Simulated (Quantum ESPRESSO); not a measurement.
System: antifluorite-type K2Se, space group Fm-3m, 3 atoms in the primitive cell; cubic a = 7.624 Å. Run without spin-orbit coupling: LDA, GBRV 1.5 LDA, 6×6×6 k mesh, 612 eV cutoff, Fermi-Dirac smearing of 0.05 eV (Quantum ESPRESSO). Run with it: LDA, PseudoDojo 0.4 FR PBE standard, 3×3×3 k mesh, 1170 eV cutoff, Fermi-Dirac smearing of 0.05 eV (Quantum ESPRESSO 7.5). Neither carries moments.

Without spin-orbit coupling the direct gap is 2.09 eV at Γ.

What does spin-orbit coupling change near the gap?

Answer. The threefold valence top at Γ (six states with spin) splits into a fourfold level on top and a twofold one 0.30 eV below it, the split-off level. The vertical gap goes from 2.09 to 2.00 eV at Γ. A third of the splitting is 0.10 eV, which accounts for the change at Γ: the fourfold level rises by about that much.

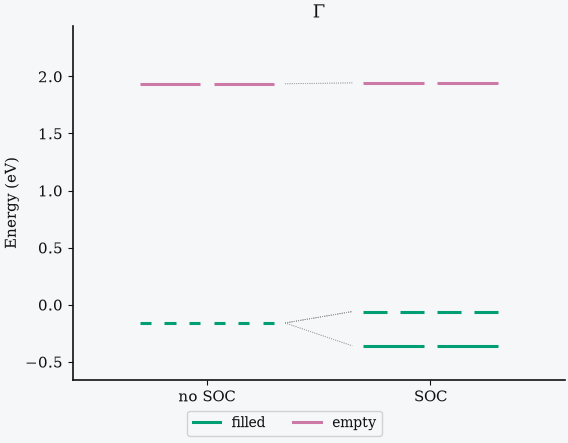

Levels at Γ, each bar one state with spin counted. Zero is the valence top without spin-orbit coupling, and the two sets are aligned on the mean of the six top valence states at Γ.

The two runs use different potential files, which adds a little to the differences. LDA, GGA and most meta-GGA functionals understate gaps. with SOC: the k mesh is coarse, so the values aren't converged. with SOC: the potentials were made for another functional.

Wall times with 3 atoms in the input: LDA single point, 25 s on 2 MPI ranks of Intel Xeon Platinum 8488C (Sapphire Rapids); LDA single point with spin-orbit coupling, 82 s on one thread of Arm Neoverse V1. Launch command of the longer: `OMP_NUM_THREADS=1 pw.x -in pw.in > pw.out`. This isn't a like-for-like benchmark. The hosts were shared, so the times are rough.
